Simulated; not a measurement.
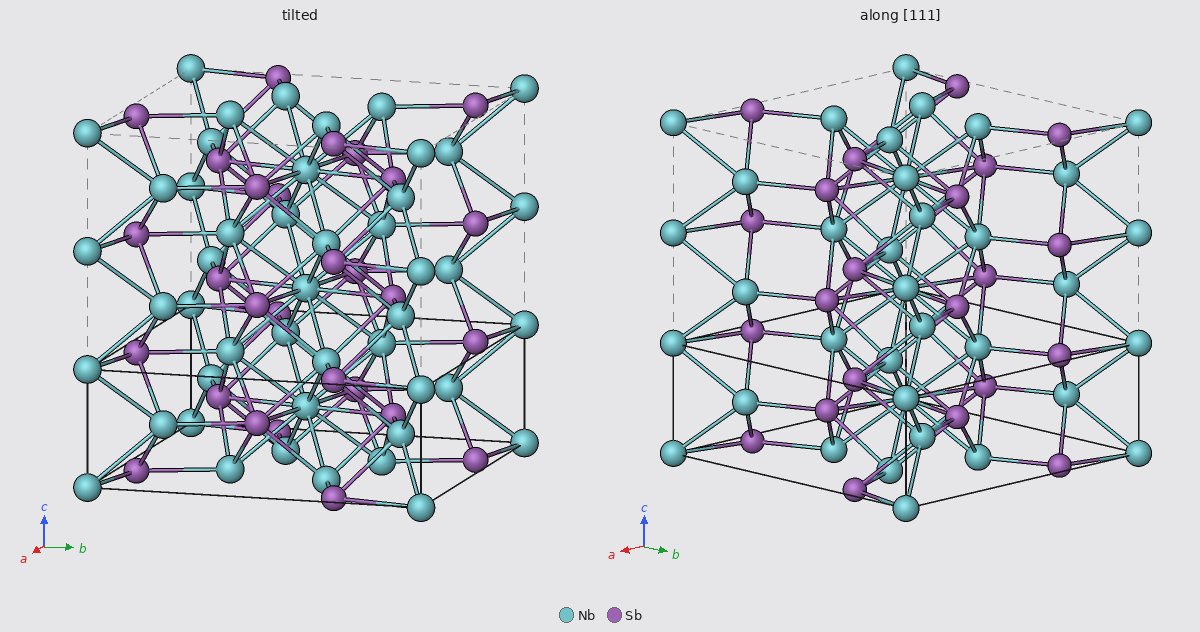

Drawn in the ball-and-stick manner and seen slightly off an axis and along [111]. Shown are 1×1×3 repeats of the conventional unit cell, one of them outlined in solid lines.

Its composition is Nb5Sb4. Space group: I4/m (No. 87). Lattice: body-centred tetragonal. The cell has 18 atoms, namely 10 Nb, 8 Sb. About every Sb there are six Nb. Nb takes two kinds of site: 8h with five Sb and two Nb; 2a with eight Nb and four Sb. Not all metal-metal contacts are counted. The bonds build a three-dimensional framework.

The model was built from a structure as deposited in the Crystallography Open Database. Earlier steps of the study may have refined or changed the cell and positions. It was the input of a calculation with the program.

At this level of theory the cell isn't at rest (compressed, at 9 GPa and force components up to 1.6 eV/Å), so its distances can differ from those at equilibrium, the more so the softer the solid.
